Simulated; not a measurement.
System: Ga$_{8}$TeN$_{7}$ (cell with a defect).

```
Ga Te N
1.0
     0.00000    0.00000    5.24317
     3.21837    5.57438    0.00000
    -6.43674    0.00000    0.00000
Ga Te N
8 1 7
Direct
  0.38184 0.16643 0.33428
  0.50772 0.16108 0.83160
  0.50770 0.66912 0.33964
  0.50770 0.66914 0.83160
  0.02401 0.36933 0.74001
  0.02400 0.36927 0.13142
  0.00584 0.83312 0.66761
  0.02389 0.76088 0.13150
  0.85601 0.16657 0.33436
  0.87062 0.15123 0.82666
  0.87061 0.67405 0.34947
  0.87061 0.67410 0.82671
  0.38303 0.33989 0.68116
  0.38303 0.33987 0.16084
  0.37565 0.83311 0.66761
  0.38297 0.81955 0.16083
```

The program warned that a starting moment wasn't kept; spin-polarised.

Computed with an electronic-structure code, DFT PBE, scalar-relativistic, plane waves, PAW.

What can the converged valence pseudo-density and electron localisation function tell about the bonding?

Ga–N (1.90 Å): ρ at the midpoint is about 0.8 e/Å³; the ELF peaks at about 0.85 in the valence shell of N, 0.6 Å from its nucleus, and is about 0.50 at the midpoint.
Ga–Te (2.43 Å): ρ at the midpoint is about 0.6 e/Å³; the ELF peaks at about 0.70 between the atoms.
Ga–N (1.93 Å): the density is about 0.77 e/Å³ at the midpoint; the ELF peaks at about 0.85 in the valence shell of N, 0.7 Å from its nucleus, and is about 0.50 at the midpoint.
Ga–Te (2.49 Å): the density is about 0.54 e/Å³ at the midpoint, with its minimum of 0.45 e/Å³ about 1.1 Å from Ga; the ELF is about 0.65 at the midpoint.

Metal or insulator at this level of theory?

It has no gap at the Fermi level at this level of theory.

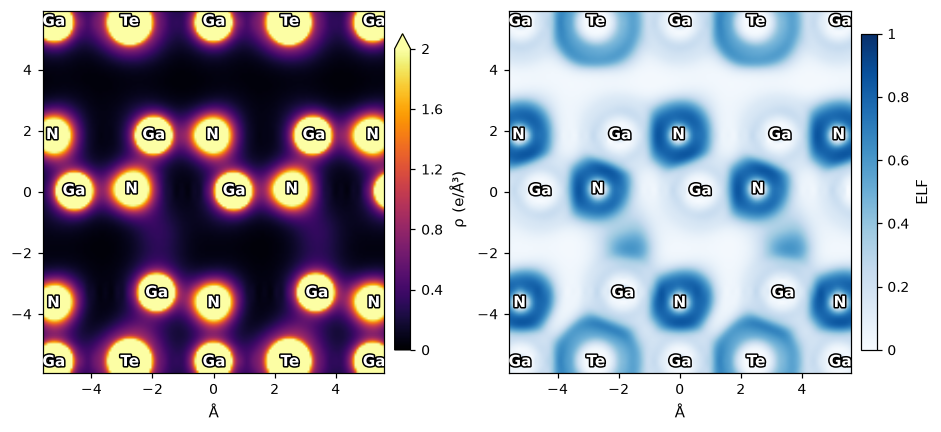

Computed valence pseudo-density and electron localisation function on the (011) plane of the calculation cell, in this order. 

The PBE relaxation behind this (16 atoms in its input) took 7.8 min (wall time) on 4 threads of AMD EPYC (Zen 3), with a peak memory of 0.97 GiB. Launch command: `dft run input.yaml --threads 4 --pin off --max-ram 8192MiB --backend cpu --events-out ev --progress --plain --runs-dir out`. The host was shared, and the program was a development build.
